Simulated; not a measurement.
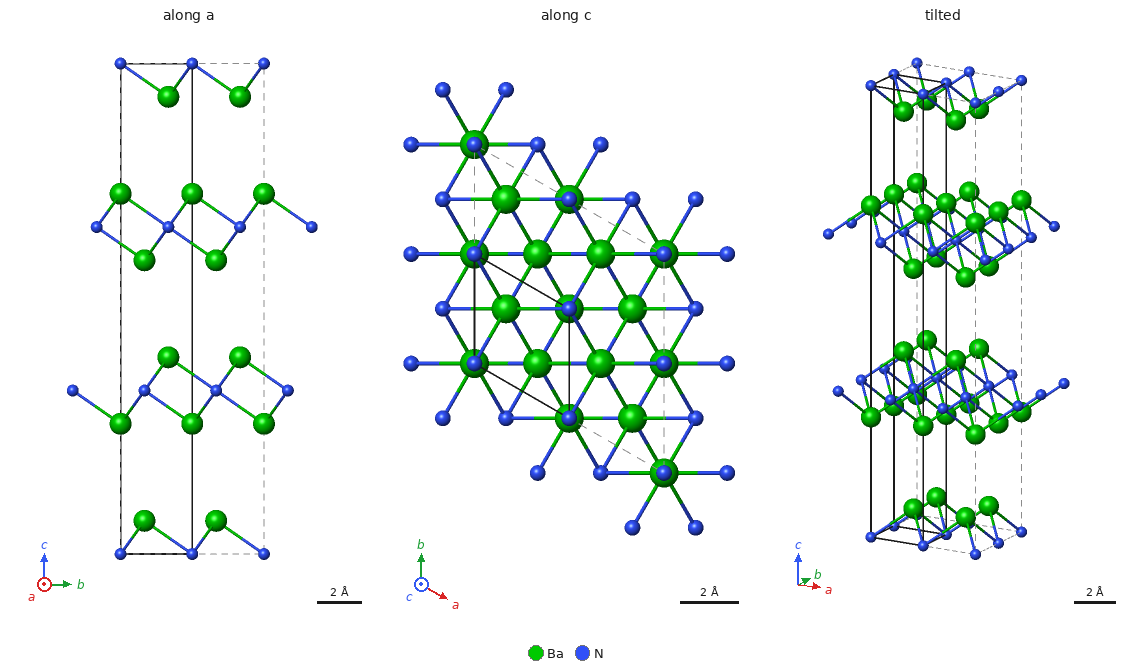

Structure drawing (ball-and-stick), viewed along the a axis, along the c axis and slightly off an axis. The solid frame is a single conventional unit cell within a 2×2×1 block. Some neighbours outside the box are added. Cell: a = 3.806 Å, b = 3.806 Å, c = 22.544 Å, α = 90.00°, β = 90.00°, γ = 120.00°.

Caption:

- The material is Ba2N.
- The lattice is rhombohedral (trigonal R) and the space group R-3m (No. 166).
- Counting shared atoms by their share gives 6 Ba, 3 N, or 9 atoms.
- Ba is coordinated by three N in a trigonal pyramidal arrangement at about 2.7 Å. N bonds to six Ba in an octahedral arrangement at about 2.7 Å.
- The contacts within bonding distance build Ba2N layers parallel to (001).

Origin of the cell: a structure based on an entry of the Crystallography Open Database. It was relaxed with the program, DFT PBE+D3(BJ), scalar-relativistic, plane waves, PAW under a constraint or pressure on the cell, so some stress remains.

Time and hardware: the PBE+D3(BJ) cell relaxation behind this (9 atoms in its input) took 2.3 min on one thread (processor not recorded). The program was a development build.
